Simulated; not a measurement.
Geometry relaxation of Al16As16H (part 1 of 3)

The run: geometry relaxation of Al16As16H (defect cell, 33 atoms in the cell). Method and program: DFT PBE, scalar-relativistic, plane waves, PAW, spin-polarised.

The structure derives from a Materials Project entry. It belongs to a series of runs on one base structure; here: H interstitial, charge +0, atoms relaxed at the host's cell.

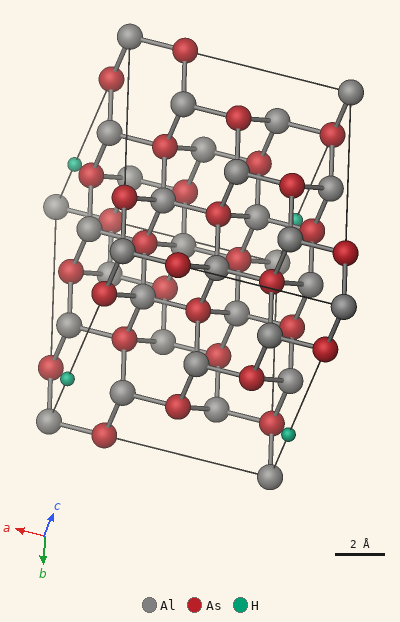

The structure as given in the input (ball-and-stick view of the cell of the calculation, seen at an oblique angle). An atom can appear more than once, as a periodic image.

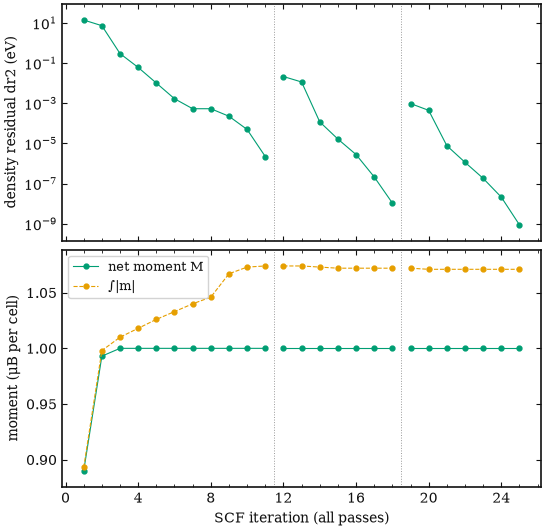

Convergence of the self-consistent field: density residual dr2 and magnetic moment against the SCF iteration. The dotted lines part the SCF passes of the relaxation: geometry steps, rejected trials and re-solves on a re-selected basis. The passes take 11, 7 and 7 iterations. The net moment goes from 0.9 to 1.0 μB per cell.

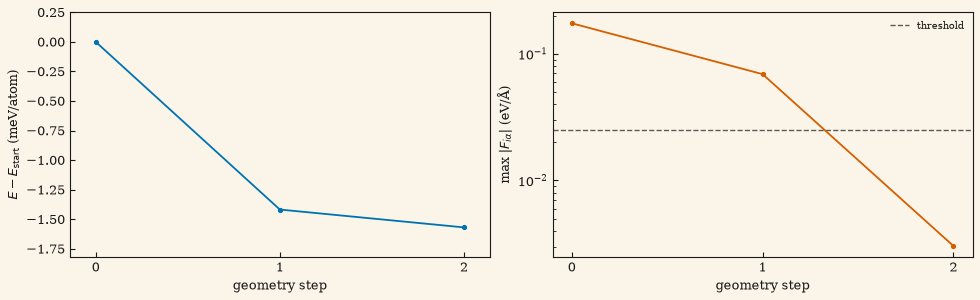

Progress of the relaxation, step by step (the first geometry is step 0 here and step 1 in the log).

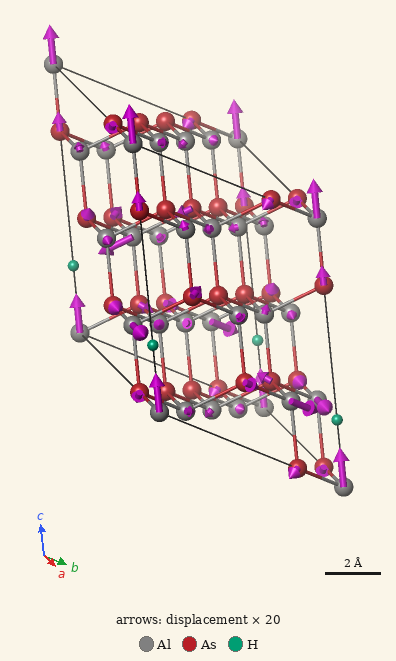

The starting structure with the displacements as pink arrows, magnified 20 times (ball-and-stick view of the cell of the calculation, seen slightly off an axis). After 2 geometry steps the energy has fallen by 1.6 meV per atom. Largest force component: 0.17 eV/Å at the start, 0.003 eV/Å at the end. The largest moves, 0.073 Å, are those of Al4, Al9, Al10 and Al13. Largest moves by element: Al 0.073 Å, As 0.037 Å. H stays in place. The cell doesn't change. Distances before and after: Al10–As28 2.480 → 2.517 Å, Al10–As26 2.480 → 2.476 Å. Among the angles that change: Al4–As29–Al13 109.5° → 105.1°, As19–Al13–As22 109.5° → 107.3°, As19–Al13–As29 109.5° → 111.6°. (Atoms are counted from 1 in the order of the input.)

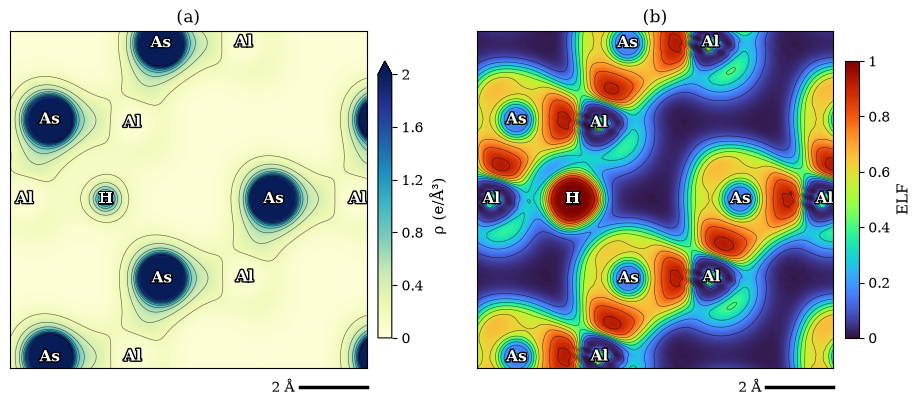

(a) valence pseudo-density; (b) electron localisation function on the (101̄) plane of the calculation cell. Atoms in the plane: Al, As and H. Al–As (2.48 Å): ρ is about 0.46 e/Å³ halfway; the ELF peaks at about 0.90 between the atoms (a covalent bond). Al–As (2.52 Å): the density is about 0.44 e/Å³ at the midpoint; the ELF peaks at about 0.90 between the atoms (localised, shared-pair bonding). Away from the nuclei the density in this plane falls to 0.02 e/Å³ at its lowest. In a PAW calculation such maps are meaningful between the atoms, not at the nuclei.

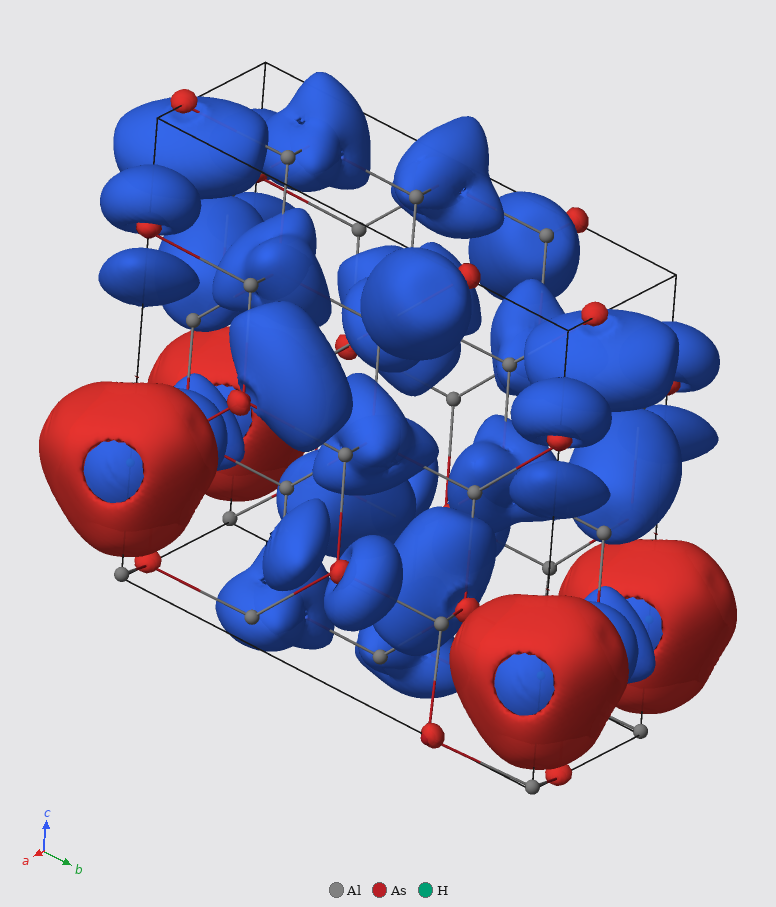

Isosurfaces of the magnetisation density (up minus down) at +0.001 (blue) and −0.001 e/Å³ (red), seen slightly off an axis. Sticks mark near contacts. The outline is the calculation cell. The largest spin moments sit on H: +0.4 μB in one cell of 33 atoms: a single local moment. The cell of the calculation (33 atoms) carries 1.0 μB net.

The input and output of the run follow.

### The input
```yaml
crystal:
  lattice:
    - [-5.7279123196, 5.7279123196, -5.7279123196]
    - [-5.7279123196, -5.7279123196, 5.7279123196]
    - [5.7279123196, 5.7279123196, 5.7279123196]
  atoms:
    - { symbol: Al, position: [0.75, 0.75, 0.5] }
    - { symbol: Al, position: [0.5, 0.0, 0.5] }
    - { symbol: Al, position: [0.5, 0.75, 0.75] }
    - { symbol: Al, position: [0.25, 0.25, 0.5], spin: 0.091 }
    - { symbol: Al, position: [0.25, 0.0, 0.75] }
    - { symbol: Al, position: [0.25, 0.75, 0.0] }
    - { symbol: Al, position: [0.0, 0.5, 0.5] }
    - { symbol: Al, position: [0.0, 0.25, 0.75] }
    - { symbol: Al, position: [0.0, 0.0, 0.0], spin: 0.091 }
    - { symbol: Al, position: [0.0, 0.75, 0.25], spin: 0.091 }
    - { symbol: Al, position: [0.75, 0.5, 0.75] }
    - { symbol: Al, position: [0.75, 0.25, 0.0] }
    - { symbol: Al, position: [0.75, 0.0, 0.25], spin: 0.091 }
    - { symbol: Al, position: [0.5, 0.5, 0.0] }
    - { symbol: Al, position: [0.5, 0.25, 0.25] }
    - { symbol: Al, position: [0.25, 0.5, 0.25] }
    - { symbol: As, position: [0.0, 0.0, 0.75] }
    - { symbol: As, position: [0.75, 0.25, 0.75] }
    - { symbol: As, position: [0.75, 0.0, 0.0], spin: 0.091 }
    - { symbol: As, position: [0.5, 0.5, 0.75] }
    - { symbol: As, position: [0.5, 0.25, 0.0] }
    - { symbol: As, position: [0.5, 0.0, 0.25] }
    - { symbol: As, position: [0.25, 0.75, 0.75] }
    - { symbol: As, position: [0.25, 0.5, 0.0] }
    - { symbol: As, position: [0.25, 0.25, 0.25], spin: 0.091 }
    - { symbol: As, position: [0.25, 0.0, 0.5], spin: 0.091 }
    - { symbol: As, position: [0.0, 0.75, 0.0], spin: 0.091 }
    - { symbol: As, position: [0.0, 0.5, 0.25] }
    - { symbol: As, position: [0.0, 0.25, 0.5], spin: 0.091 }
    - { symbol: As, position: [0.75, 0.75, 0.25], spin: 0.091 }
    - { symbol: As, position: [0.75, 0.5, 0.5] }
    - { symbol: As, position: [0.5, 0.75, 0.5] }
    - { symbol: H, position: [0.0, 0.0, 0.25], spin: 0.091 }
  host:
    lattice:
      - [0.0, 2.8639561598, 2.8639561598]
      - [2.8639561598, 0.0, 2.8639561598]
      - [2.8639561598, 2.8639561598, 0.0]
    atoms:
      - { symbol: Al, position: [0.0, 0.0, 0.0] }
      - { symbol: As, position: [0.75, 0.75, 0.75] }
basis:
  ecutwfc: 420
  xc_grid: 2
kpoints:
  mp_grid: { grid: [3, 3, 3], shift: [0.0, 0.0, 0.0] }
hamiltonian:
  xc: pbe
scf:
  occupations: { method: gaussian, width: 0.01 }
output:
  forces: true
  stress: false
  eigenvalues: true
  populations: true
  charged_corrections:
    defect_position: [0.0, 0.0, 0.25]
    epsilon: [[11.5641, 0.0, 0.0], [0.0, 11.5641, 0.0], [0.0, 0.0, 11.5641]]
  write_density: true
  write_potential: true
  elf: true
  volumetric_format: npy
magnetization:
  spin_polarized: true
relax:
  adjacent_minimum: "off"
  f_tol: 0.025
  max_steps: 45
```

Launched with:
```bash
dft run input.yaml --threads 4 --pin off --max-ram 10240MiB --backend cpu --events-out ev --progress --plain --runs-dir out
```

### What the program printed
```
Engine: dft, aarch64-unknown-linux-gnu
Pseudopotentials: kind: paw
Pseudopotential: Al, paw, valence charge 3, recommended cutoff 420 eV (normal), Al.paw
Pseudopotential: As, paw, valence charge 15, recommended cutoff 420 eV (normal), As.paw
Pseudopotential: H, paw, valence charge 1, recommended cutoff 420 eV (normal), H.paw
Functional definition: PBE
  parameter kappa = 0.804
  parameter beta = 0.06672455060314922
  exchange = pbe_x(kappa = kappa, mu = beta*pi^2/3)
  correlation = pbe_c(beta = beta)
Crystal: 33 atoms, lattice volume = 751.708 Å³
Basis set: ecut = 420 eV, 14771 PW (Γ), exchange–correlation on 144×144×144 points (8 copies of the dense FFT grid, shifted against one another)
Bands: 179, of which v1, the nominal top of the filled ones, is band 145 counted from 1 (144 counted from 0)
Symmetry: 24 space group operations
Space group: I-43m (ITA 217), of the structure as read, at distance tolerance 9.1e-5 Å
Magnetic group: BNS 217.78 (UNI 1580), of the structure as read, at distance tolerance 9.1e-5 Å
k-points: 4 of 27 (time reversal used)
Non-local potential: Al, projectors of the file, l = 0: 2, l = 1: 2, l = 2: 1
Non-local potential: As, projectors of the file, l = 0: 2, l = 1: 2, l = 2: 3, l = 3: 1
Non-local potential: H, projectors of the file, l = 0: 2, l = 1: 1
PAW form: soft (Blöchl's): semilocal exchange-correlation on the pseudo side does not see the compensation charge
PAW one-centre angular grid: Al, 110 points (default); XC on 64 Gauss nodes
PAW one-centre angular grid: As, 590 points (default); XC on 64 Gauss nodes
PAW one-centre angular grid: H, 110 points (default); XC on 64 Gauss nodes
Starting moments: Σ|m| = 1.001 μB on 11 of 33 sites
Initial wavefunctions: pseudopotential atomic-orbital guess
Functional: x = pbe(κ = 0.804, μ = 0.2195149727645171), c = pbe(β = 0.06672455060314922)
SCF iter   1: F=—  HF=-86330.693999 eV  |F-HF|=—  |Δ(HF+E_count)|=         —  Δρ=1.93e-2 (↑1.93e-2 ↓1.85e-2)  dr2=1.37e1  dr2_m=1.26e-1  M=0.890 μB ∫|m|=0.893 μB  β_m=0.30  ethr=3.10e-3  ⟨swp⟩=5.8  Hψ=5382  notcnv=0  defer=29
preconditioner: auto → Resta (q_TF=auto, 2.326 Å⁻¹)  ε∞=4.2  [insulator: Δε(μ)=0.018 eV  Ē_g=8.563 eV  σ=0.010 eV  W_gap=0.72  n_scr=140 (ndim 8)  ℏωp=15.4 eV  f_vac=0.000  D(μ)=15.81/eV (n_scr^D=86)  ε∞_Penn≈4.2]
spin=Collinear: Resta preconditioning applied to the charge; magnetization (m = ρ↑ − ρ↓) channel mixes plain (no charge-response kernel on spin).
SCF iter   2: F=—  HF=-86329.165166 eV  |F-HF|=—  |Δ(HF+E_count)|=    1.53e0  Δρ=1.44e-2 (↑1.44e-2 ↓1.37e-2)  dr2=7.16e0  dr2_m=8.14e-2  M=0.993 μB ∫|m|=0.998 μB  β_m=0.30  ethr=3.10e-3  ⟨swp⟩=1.5  Hψ=1657  notcnv=0  defer=156
SCF iter   3: F=—  HF=-86327.656839 eV  |F-HF|=—  |Δ(HF+E_count)|=    1.51e0  Δρ=4.34e-3 (↑4.04e-3 ↓4.34e-3)  dr2=2.93e-1  dr2_m=4.41e-2  M=1.000 μB ∫|m|=1.010 μB  β_m=0.30  ethr=2.48e-3  ⟨swp⟩=2.1  Hψ=1769  notcnv=0  defer=187
SCF iter   4: F=—  HF=-86327.681362 eV  |F-HF|=—  |Δ(HF+E_count)|=   2.45e-2  Δρ=2.61e-3 (↑2.26e-3 ↓2.61e-3)  dr2=5.99e-2  dr2_m=2.63e-2  M=1.000 μB ∫|m|=1.018 μB  β_m=0.30  ethr=1.02e-4  ⟨swp⟩=2.4  Hψ=2627  notcnv=0  defer=230
SCF iter   5: F=—  HF=-86327.729879 eV  |F-HF|=—  |Δ(HF+E_count)|=   4.85e-2  Δρ=1.73e-3 (↑1.54e-3 ↓1.73e-3)  dr2=1.00e-2  dr2_m=1.59e-2  M=1.000 μB ∫|m|=1.026 μB  β_m=0.30  ethr=2.07e-5  ⟨swp⟩=2.4  Hψ=1746  notcnv=0  defer=230
SCF iter   6: F=—  HF=-86327.747838 eV  |F-HF|=—  |Δ(HF+E_count)|=   1.80e-2  Δρ=1.28e-3 (↑1.28e-3 ↓1.19e-3)  dr2=1.66e-3  dr2_m=9.96e-3  M=1.000 μB ∫|m|=1.033 μB  β_m=0.30  ethr=3.47e-6  ⟨swp⟩=2.6  Hψ=2468  notcnv=0  defer=230
SCF iter   7: F=—  HF=-86327.754802 eV  |F-HF|=—  |Δ(HF+E_count)|=   6.96e-3  Δρ=9.61e-4 (↑9.61e-4 ↓9.56e-4)  dr2=5.28e-4  dr2_m=6.18e-3  M=1.000 μB ∫|m|=1.040 μB  β_m=0.30  ethr=5.73e-7  ⟨swp⟩=3.0  Hψ=2412  notcnv=0  defer=230
Mixer restart at iter 7: flushing history
spin-set hold released at iteration 7 (site moments contracting): the magnetisation degrees of freedom join the quasi-Newton model from the next iteration; the mixer history was flushed
SCF iter   8: F=—  HF=-86327.759264 eV  |F-HF|=—  |Δ(HF+E_count)|=   4.46e-3  Δρ=7.76e-4 (↑7.35e-4 ↓7.76e-4)  dr2=5.28e-4  dr2_m=3.85e-3  M=1.000 μB ∫|m|=1.046 μB  β_m=0.65  ethr=1.83e-7  ⟨swp⟩=3.0  Hψ=2661  notcnv=0  defer=230
SCF iter   9: F=—  HF=-86327.767625 eV  |F-HF|=—  |Δ(HF+E_count)|=   8.36e-3  Δρ=1.86e-4 (↑1.47e-4 ↓1.86e-4)  dr2=2.23e-4  dr2_m=1.69e-4  M=1.000 μB ∫|m|=1.067 μB  β_m=0.69  ethr=1.83e-7  ⟨swp⟩=3.8  Hψ=2233  notcnv=0  defer=230
SCF iter  10: F=—  HF=-86327.768015 eV  |F-HF|=—  |Δ(HF+E_count)|=   3.90e-4  Δρ=5.54e-5 (↑5.54e-5 ↓4.50e-5)  dr2=4.90e-5  dr2_m=9.80e-6  M=1.000 μB ∫|m|=1.073 μB  β_m=0.81  ethr=7.73e-8  ⟨swp⟩=3.0  Hψ=2910  notcnv=0  defer=230
SCF iter  11: F=-86327.768036 eV  HF=-86327.768035 eV  |F-HF|=9.07e-7  |Δ(HF+E_count)|=   1.94e-5  Δρ=1.15e-5 (↑1.15e-5 ↓7.46e-6)  dr2=2.21e-6  dr2_m=8.49e-8  M=1.000 μB ∫|m|=1.074 μB  ethr=5.41e-9  ⟨swp⟩=18.1  Hψ=13541  notcnv=0
SCF 1 converged in 11 iterations: F = -86327.768036 eV  dr2 = 2.21e-6
  greatest PAW one-centre occupation: 0.999 electrons in one spin orbital (limit 2), on the As atom at site 26 (counted from 0), in its partial waves of l = 2
relax step   1: F+E_penalty+E_count = -86327.76803562 eV  Δ(F+E_penalty+E_count) = +0.000e0 eV  max|allowed force component| = 1.741e-1 eV/Å  Δτ_max = 0.0000 Å  (11 SCF iters, dr2 threshold 1.56e-5 eV, accepted)
Initial density: handed on by an earlier stage of this run
Starting moments: Σ|m| = 1.001 μB on 11 of 33 sites; this step starts from the density that it was given
Initial wavefunctions: those handed on with the density
iter 1 solved again at ethr=7.33e-6 eV; its pass at ethr=3.10e-3 eV (dr2=2.12e-2 eV) is discarded
```

Timing: a run of the PBE relaxation behind this (33 atoms in its input) took 2.5 min of wall time on 4 threads of Arm Neoverse V2, with a peak memory of 3 GiB. The machine was shared with other jobs. The program was a development build.
